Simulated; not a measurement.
# TaN: a changed input and its effect

System: TaN (P6₃/mmc, 4 atoms in the cell).
Method of run A: DFT, PBE, dispersion d4, plane waves, PAW, spin-polarised.

The structure derives from an entry of the Crystallography Open Database. Text and figures count atoms from 1; the logs count them from 0 in places.

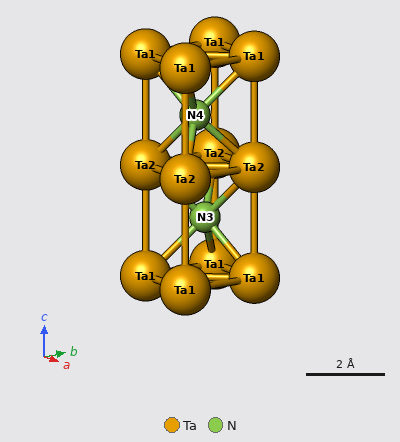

The structure as given in the input (ball-and-stick view of the cell of the calculation, seen slightly off an axis; atoms are numbered from 1 in the order of the input). An atom can appear more than once, as a periodic image. Near neighbours in the periodic cell (some may lie outside the picture): Ta has 6 N at 2.17 Å and 8 Ta at 2.82 to 2.87 Å; N has 6 Ta at 2.17 Å.

**The input, run A**
```yaml
crystal:
  lattice:
    - [2.820536920147, -2.671318771817e-11, 4.557505793431e-18]
    - [-1.41026846005, 2.442656625173, -2.278752896678e-18]
    - [7.353608576975e-18, -1.291346393463e-32, 5.74321900437]
  atoms:
    - { symbol: Ta, position: [-8.017142988332e-35, 3.876087495189e-35, 9.790209590379e-36], spin: 2.0 }
    - { symbol: Ta, position: [0.0, 2.812063477217e-35, 0.5], spin: 2.0 }
    - { symbol: "N", position: [0.3333333333333, 0.6666666666667, 0.25] }
    - { symbol: "N", position: [0.6666666666667, 0.3333333333333, 0.75] }
basis:
  ecutwfc: 420
  ecutrho_ratio: 4
kpoints:
  mp_grid: { grid: [8, 8, 6] }
hamiltonian:
  xc: pbe
  dispersion: d4
scf:
  occupations: { method: gaussian, width: 0.05 }
  mixing: { preconditioner: ldos }
output:
  forces: true
  stress: true
  write_density: true
  write_potential: true
  elf: true
  volumetric_format: npy
magnetization:
  spin_polarized: true
```

Command:
```bash
dft run input.yaml --threads 4 --pin off --max-ram 8192MiB --backend cpu --events-out ev --progress --plain --runs-dir out
```

Hardware: 4 threads of Arm Neoverse V1, 24 GiB of memory available, shared host.

**Output, shortened to warnings, some set-up lines, iterations and results (run A)**
```
WARN: the starting moments were not kept: the SCF closed with an absolute magnetisation of 1.6e-6 μB, where they sum to 4 μB in size (2 sites). That is at most 0.1 of that sum. Measured as dr2_m measures the in/out step, that magnetisation stands 2.5e-13 eV from none, at or under the dr2_threshold of 1.0e-7 eV: it is no larger than a step whose dr2_m would equal this threshold. The system may …
Basis set: ecut = 420 eV, 787 PW (Γ), exchange–correlation on 40×40×80 points (8 copies of the dense FFT grid, shifted against one another)
Symmetry: 24 space group operations
k-points: 40 of 384
Initial density: superposition of atomic densities (chi_scale 0.1, normalization cell, long waves kept (reshape's long-wave potential 0.00 eV rms))
[...]
SCF iter   1: F=—  HF=-20637.203344 eV  |F-HF|=—  |Δ(HF+E_count)|=         —  Δρ=6.76e-2 (↑6.76e-2 ↓6.12e-2)  dr2=1.12e0  dr2_m=1.21e0  M=0.190 μB ∫|m|=0.462 μB  β_m=0.30  …
SCF iter   2: F=—  HF=-20637.044104 eV  |F-HF|=—  |Δ(HF+E_count)|=   1.59e-1  Δρ=4.73e-2 (↑4.73e-2 ↓4.17e-2)  dr2=3.88e-1  dr2_m=6.05e-1  M=0.172 μB ∫|m|=0.388 μB  β_m=0.60  …
SCF iter   3: F=—  HF=-20637.080837 eV  |F-HF|=—  |Δ(HF+E_count)|=   3.67e-2  Δρ=8.09e-3 (↑8.09e-3 ↓5.15e-3)  dr2=1.48e-2  dr2_m=1.28e-2  M=0.053 μB ∫|m|=0.127 μB  β_m=0.64  …
SCF iter   4: F=—  HF=-20637.083169 eV  |F-HF|=—  |Δ(HF+E_count)|=   2.33e-3  Δρ=2.21e-3 (↑1.83e-3 ↓2.21e-3)  dr2=4.17e-4  dr2_m=1.21e-3  M=0.014 μB ∫|m|=0.047 μB  β_m=0.80  …
SCF iter   5: F=—  HF=-20637.085109 eV  |F-HF|=—  |Δ(HF+E_count)|=   1.94e-3  Δρ=5.00e-4 (↑5.00e-4 ↓4.96e-4)  dr2=4.49e-6  dr2_m=8.79e-5  M=0.002 μB ∫|m|=0.011 μB  β_m=0.90  …
SCF iter   6: F=—  HF=-20637.085204 eV  |F-HF|=—  |Δ(HF+E_count)|=   9.44e-5  Δρ=7.43e-5 (↑7.43e-5 ↓6.33e-5)  dr2=1.03e-6  dr2_m=1.32e-6  M=0.000 μB ∫|m|=0.001 μB  β_m=0.95  …
SCF iter   7: F=—  HF=-20637.085206 eV  |F-HF|=—  |Δ(HF+E_count)|=   1.77e-6  Δρ=1.76e-5 (↑1.76e-5 ↓1.10e-5)  dr2=2.71e-7  dr2_m=1.20e-8  M=-0.000 μB ∫|m|=0.000 μB  β_m=0.86  …
SCF iter   8: F=—  HF=-20637.085205 eV  |F-HF|=—  |Δ(HF+E_count)|=   9.53e-8  Δρ=1.76e-6 (↑1.68e-6 ↓1.76e-6)  dr2=5.76e-10  dr2_m=5.91e-10  M=-0.000 μB ∫|m|=0.000 μB  …
SCF iter   9: F=—  HF=-20637.085205 eV  |F-HF|=—  |Δ(HF+E_count)|=   1.87e-9  Δρ=3.50e-7 (↑3.29e-7 ↓3.50e-7)  dr2=1.82e-11  dr2_m=3.08e-11  M=-0.000 μB ∫|m|=0.000 μB  …
SCF iter  10: F=-20637.085205 eV  HF=-20637.085205 eV  |F-HF|=0.00e0  |Δ(HF+E_count)|=  2.18e-11  Δρ=9.19e-8 (↑6.81e-8 ↓9.19e-8)  dr2=5.08e-12  dr2_m=1.21e-12  M=-0.000 μB …
SCF 1 converged in 10 iterations: F = -20637.085205 eV  dr2 = 5.08e-12
WARN: the starting moments were not kept: the SCF closed with an absolute magnetisation of 1.6e-6 μB, where they sum to 4 μB in size (2 sites). That is at most 0.1 of that sum. Measured as dr2_m measures the in/out step, that magnetisation stands 2.5e-13 eV from none, at or under the dr2_threshold …
SCF converged after 10 iterations
Magnetization: -0.0000 μB (18.0000 up, 18.0000 down)
Absolute magnetization: 0.0000 μB (∫|ρ↑−ρ↓|, with the PAW one-centre terms)
Spin contamination: 0.0000 ħ² per cell (⟨S²⟩ above its minimum at these occupations)
Per-site moments (μB) at R_I (Å): [(-1.8471685723629004e-7, 0.8955473601617013), (-1.8471685726376551e-7, 0.8955473601617013), (-5.411545657354628e-8, 0.8955473601617013), (-5.4115456607955534e-8, 0.8955473601617013)]
Free energy (F): -20637.085205 eV
Harris-Foulkes:  -20637.085205 eV  (|F-HF|=0.00e0)
Internal energy: -20637.083744 eV  (E = F + TS)
E sigma→0 (E₀):  -20637.084475 eV
Entropy (-TS):   -0.001461 eV (-0.365 meV/atom)
Fermi energy:    22.102309 eV
--- Per-component energies (eV) ---
  E_band       = -34.299128
  E_kinetic    = 1013.970096
  E_local      = -1084.552702  (includes V_loc(G=0)·N_el)
  E_nonlocal   = 123.180216
  E_hartree    = 375.803612
  E_xc         = -564.031717
  E_vxc        = -570.264594  (∫ρ·V_xc dr)
[...]
```

For run B the input was changed thus:
```diff
-  ecutwfc: 420
+  ecutwfc: "350 eV"
-  dispersion: d4
-  mixing: { preconditioner: ldos }
-  write_density: true
-  write_potential: true
-  elf: true
-  volumetric_format: npy
```

Predict how the results change.

The total energies belong to different models, so their difference says nothing on which is more stable or more accurate. The pressure goes from 33.24 to 39.08 GPa. The number of SCF iterations is the same. The plane waves at Γ go from 787 to 623.

**Output, shortened to warnings, some set-up lines, iterations and results (run B)**
```
Warning: basis.ecutwfc = 350 eV is below the records' recommended 420 eV, and the density's cutoff is lower with it unless basis.ecutrho_ratio is high enough to keep the records' density cutoff: compare with a run at a higher cutoff
Warning: basis.ecutrho_ratio = 4 (ecutrho = 1400 eV) is below the records' recommended 1680 eV
WARN: the starting moments were not kept: the SCF closed with an absolute magnetisation of 2.0e-6 μB, where they sum to 4 μB in size (2 sites). That is at most 0.1 of that sum. Measured as dr2_m measures the in/out step, that magnetisation stands 4.4e-13 eV from none, at or under the dr2_threshold of 1.0e-7 eV: it is no larger than a step whose dr2_m would equal this threshold. The system may …
Basis set: ecut = 350 eV, 623 PW (Γ), exchange–correlation on 36×36×72 points (8 copies of the dense FFT grid, shifted against one another)
Symmetry: 24 space group operations
k-points: 40 of 384
Initial density: superposition of atomic densities (chi_scale 0.1, normalization cell, long waves kept (reshape's long-wave potential 0.00 eV rms))
[...]
SCF iter   1: F=—  HF=-20635.719082 eV  |F-HF|=—  |Δ(HF+E_count)|=         —  Δρ=6.76e-2 (↑6.76e-2 ↓6.11e-2)  dr2=1.09e0  dr2_m=1.22e0  M=0.189 μB ∫|m|=0.461 μB  β_m=0.30  …
SCF iter   2: F=—  HF=-20635.421617 eV  |F-HF|=—  |Δ(HF+E_count)|=   2.97e-1  Δρ=4.64e-2 (↑4.64e-2 ↓4.29e-2)  dr2=3.47e-1  dr2_m=6.03e-1  M=0.172 μB ∫|m|=0.394 μB  β_m=0.58  …
SCF iter   3: F=—  HF=-20635.583122 eV  |F-HF|=—  |Δ(HF+E_count)|=   1.62e-1  Δρ=9.57e-3 (↑8.46e-3 ↓9.57e-3)  dr2=3.04e-2  dr2_m=2.04e-2  M=0.079 μB ∫|m|=0.158 μB  β_m=0.70  …
SCF iter   4: F=—  HF=-20635.599561 eV  |F-HF|=—  |Δ(HF+E_count)|=   1.64e-2  Δρ=2.08e-3 (↑2.04e-3 ↓2.08e-3)  dr2=3.88e-3  dr2_m=8.44e-4  M=0.013 μB ∫|m|=0.039 μB  β_m=0.85  …
SCF iter   5: F=—  HF=-20635.600146 eV  |F-HF|=—  |Δ(HF+E_count)|=   5.85e-4  Δρ=5.17e-4 (↑5.17e-4 ↓3.88e-4)  dr2=1.56e-4  dr2_m=3.25e-5  M=-0.002 μB ∫|m|=0.002 μB  β_m=0.92  …
SCF iter   6: F=—  HF=-20635.600188 eV  |F-HF|=—  |Δ(HF+E_count)|=   4.26e-5  Δρ=9.56e-5 (↑9.56e-5 ↓6.47e-5)  dr2=7.63e-6  dr2_m=5.05e-7  M=-0.000 μB ∫|m|=0.001 μB  β_m=0.96  …
SCF iter   7: F=—  HF=-20635.600235 eV  |F-HF|=—  |Δ(HF+E_count)|=   4.68e-5  Δρ=2.74e-5 (↑2.74e-5 ↓1.90e-5)  dr2=2.07e-7  dr2_m=1.52e-7  M=-0.000 μB ∫|m|=0.001 μB  β_m=0.98  …
SCF iter   8: F=—  HF=-20635.600235 eV  |F-HF|=—  |Δ(HF+E_count)|=   2.06e-7  Δρ=3.85e-6 (↑2.40e-6 ↓3.85e-6)  dr2=3.83e-9  dr2_m=2.68e-9  M=0.000 μB ∫|m|=0.000 μB  β_m=0.99  …
SCF iter   9: F=—  HF=-20635.600235 eV  |F-HF|=—  |Δ(HF+E_count)|=   3.00e-9  Δρ=6.68e-7 (↑6.68e-7 ↓6.67e-7)  dr2=1.53e-10  dr2_m=1.25e-10  M=0.000 μB ∫|m|=0.000 μB  β_m=1.00 …
SCF iter  10: F=-20635.600235 eV  HF=-20635.600235 eV  |F-HF|=3.64e-12  |Δ(HF+E_count)|=  1.46e-11  Δρ=1.05e-7 (↑1.05e-7 ↓8.70e-8)  dr2=3.08e-12  dr2_m=2.39e-12  M=0.000 μB …
SCF 1 converged in 10 iterations: F = -20635.600235 eV  dr2 = 3.08e-12
WARN: the starting moments were not kept: the SCF closed with an absolute magnetisation of 2.0e-6 μB, where they sum to 4 μB in size (2 sites). That is at most 0.1 of that sum. Measured as dr2_m measures the in/out step, that magnetisation stands 4.4e-13 eV from none, at or under the dr2_threshold …
SCF converged after 10 iterations
Magnetization: 0.0000 μB (18.0000 up, 18.0000 down)
Absolute magnetization: 0.0000 μB (∫|ρ↑−ρ↓|, with the PAW one-centre terms)
Spin contamination: 0.0000 ħ² per cell (⟨S²⟩ above its minimum at these occupations)
Per-site moments (μB) at R_I (Å): [(3.126885475385339e-7, 0.8955473601617013), (3.126885475558977e-7, 0.8955473601617013), (2.6920390791326215e-8, 0.8955473601617013), (2.692039088061274e-8, 0.8955473601617013)]
Free energy (F): -20635.600235 eV
Harris-Foulkes:  -20635.600235 eV  (|F-HF|=3.64e-12)
Internal energy: -20635.598769 eV  (E = F + TS)
E sigma→0 (E₀):  -20635.599502 eV
Entropy (-TS):   -0.001466 eV (-0.367 meV/atom)
Fermi energy:    22.102619 eV
--- Per-component energies (eV) ---
  E_band       = -34.290700
  E_kinetic    = 1014.987113
  E_local      = -1084.385827  (includes V_loc(G=0)·N_el)
  E_nonlocal   = 122.090528
  E_hartree    = 375.760394
  E_xc         = -564.362723
  E_vxc        = -570.685356  (∫ρ·V_xc dr)
[...]
```

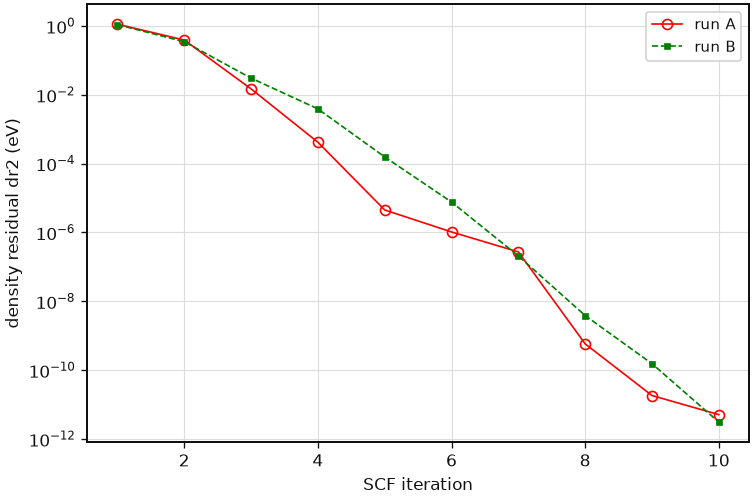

Convergence of the two runs: density residual dr2 against the SCF iteration. Run A takes 10 iterations in all, and run B takes 10.

**The two runs side by side**

```csv
quantity,run A,run B
outcome,converged,converged
free energy per atom (eV),−5159.2713,−5158.9001
net moment of the cell (μB),0.00,0.00
absolute moment of the cell (μB),0.00,0.00
pressure (GPa),33.24,39.08
largest force (eV/Å),0.000,0.000
SCF iterations,10,10
irreducible k-points,40,40
plane waves at Γ,787,623
wall time (shared host),2.2 s,1.3 s
```

For both runs: Spin–orbit coupling is left out, which matters for Ta. For run A: Warnings: starting moments were lost or changed. The cell is under a pressure of 33 GPa at this level, so it is not at its volume of zero pressure. For run B: These settings are looser than, or depart from, a standard set-up, so the numbers are not reference values for this system. Warnings: the cutoff is below the recommended one; starting moments were lost or changed.
